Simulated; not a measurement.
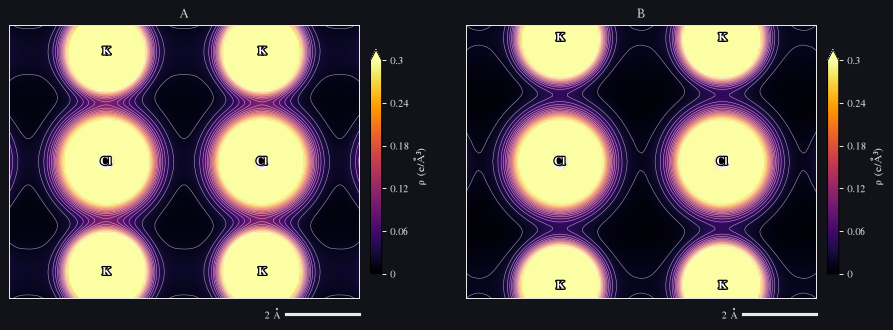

KCl. The valence charge density (pseudo) of two cells that differ in size and shape, on the (11̄0) plane of each (indices in the axes of the calculation cell), at one length scale and on one colour scale: B has 34.0 Å³ an atom and A 27.8.

Level of theory: DFT r2SCAN, scalar-relativistic, plane waves, PAW.

Core electrons are frozen (PAW), and the valence fields are smoothed inside the atomic spheres.

### What does the compression do to the bonding and the properties?

From the larger cell to the smaller, one K–Cl contact goes from 3.41 to 3.03 Å, and the density at its midpoint from 0.05 to 0.11 e/Å³; the pressure goes from −1.1 to 2.9 GPa; the Kohn–Sham gap goes from 5.5 eV to 6.3 eV.

Of two timed runs behind this (r2SCAN single point; inputs of 2 atoms), the shorter needed 3.5 s of wall time and the longer 6.3 s, on one thread of Arm Neoverse V1. The hosts were shared with other jobs. The program was a development build.
